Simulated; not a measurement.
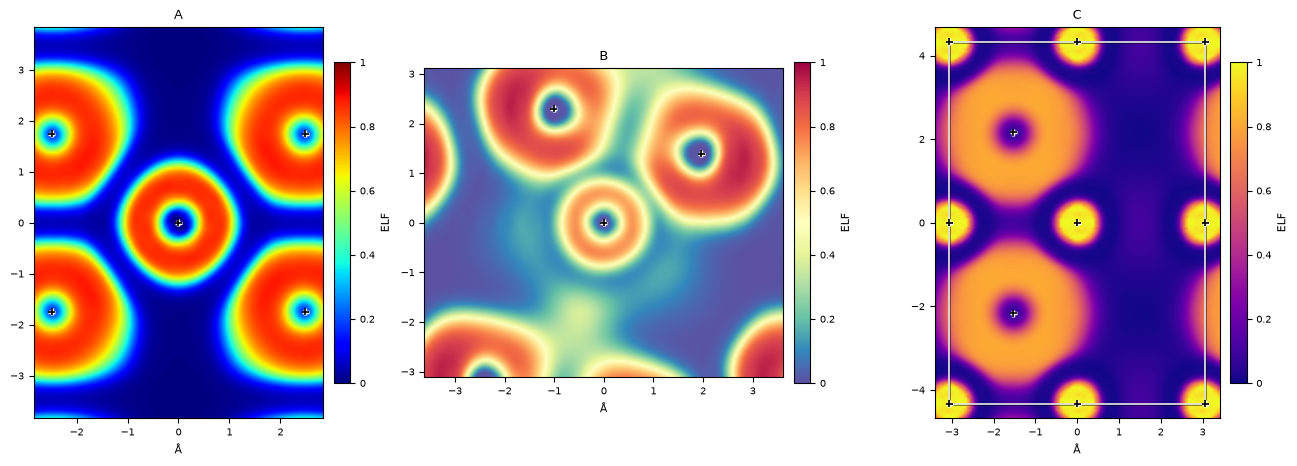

The ELF of 3 systems, each on a plane through atoms (crosses mark nuclei in the plane).

Theory: DFT, LDA, PAW with the program's default frozen-core files, scalar-relativistic.

System 1: TaS2, the (11̄0) plane of the conventional cell. Space group P1; a structure from a database of computed crystals, not necessarily the ambient phase; changed on purpose from its base cell (equal xy, yz and zx shear strains of -3 %, PAW files); not relaxed (largest force 0.5 eV/Å); computed pressure about −5 GPa in this cell; computed without spin polarisation.

```
CELL_PARAMETERS angstrom
-1.62546 -2.86544 0.06839
-3.33763 0.05006 0.05006
-1.55943 -0.84353 -6.28893
ATOMIC_POSITIONS crystal
Ta 0.16675 0.16675 0.49975
S 0.58181 0.58181 0.25458
S 0.41845 0.41845 0.74466
```

System 2: SrCl2, the (100) plane of the conventional cell. Space group I4/mmm; changed on purpose from its base cell (equal xx and yy strain of +1 %, PAW files); computed pressure about −3 GPa in this cell.

```yaml
crystal:
  lattice:
    - [3.52035, -3.52035, 0.00000]
    - [3.52035, 3.52035, 0.00000]
    - [0.00000, 0.00000, 6.97100]
  atoms:
    - { symbol: Sr, position: [0.00000, 0.00000, 0.00000] }
    - { symbol: Sr, position: [0.50000, 0.50000, 0.50000] }
    - { symbol: Cl, position: [0.00000, 0.50000, 0.25000] }
    - { symbol: Cl, position: [0.50000, 0.00000, 0.75000] }
    - { symbol: Cl, position: [0.50000, 0.00000, 0.25000] }
    - { symbol: Cl, position: [0.00000, 0.50000, 0.75000] }
```

System 3: Li2Se, the (011) plane of the conventional cell. Space group Fm-3m; computed pressure about −4 GPa in this cell.

```
Li Se
1.0
     6.12277    0.00000    0.00000
     0.00000    6.12277    0.00000
     0.00000    0.00000    6.12277
Li Se
8 4
Cartesian
  1.5307 1.5307 1.5307
  4.5921 4.5921 1.5307
  4.5921 1.5307 4.5921
  1.5307 4.5921 4.5921
  4.5921 1.5307 1.5307
  1.5307 4.5921 1.5307
  1.5307 1.5307 4.5921
  4.5921 4.5921 4.5921
  0.0000 0.0000 0.0000
  3.0614 3.0614 0.0000
  3.0614 0.0000 3.0614
  0.0000 3.0614 3.0614
```

> Which map belongs to which system?

Panel A is system 2, SrCl2: the plane holds Sr and Cl. Sr–Cl (3.04 Å): the ELF peaks at about 0.90 in the valence shell of Cl, 0.8 Å from its nucleus, and drops to about 0.05 between the two atoms: a closed-shell, largely ionic contact. Panel B is system 1, TaS2: the plane holds Ta and S. Ta–S (2.40 Å): the ELF peaks at about 0.85 in the valence shell of S, 0.8 Å from its nucleus, and is about 0.45 at the midpoint. Panel C is system 3, Li2Se: the plane holds Li and Se. Li–Se (2.65 Å): the ELF is about 0.80 at the midpoint (an ionic contact with no shared pair).

Cost: 3 timed runs behind this (inputs of 3 atoms) needed 4.7 s to 2.3 min of wall time each, on one thread of Arm Neoverse V1 or Arm Neoverse V2. Launch command of the longest: `dft run input.yaml --threads 1 --pin off --max-ram 6144MiB --backend cpu --events-out ev --progress --plain --runs-dir out`. The hosts were shared, so the times are rough. The program was a development build.
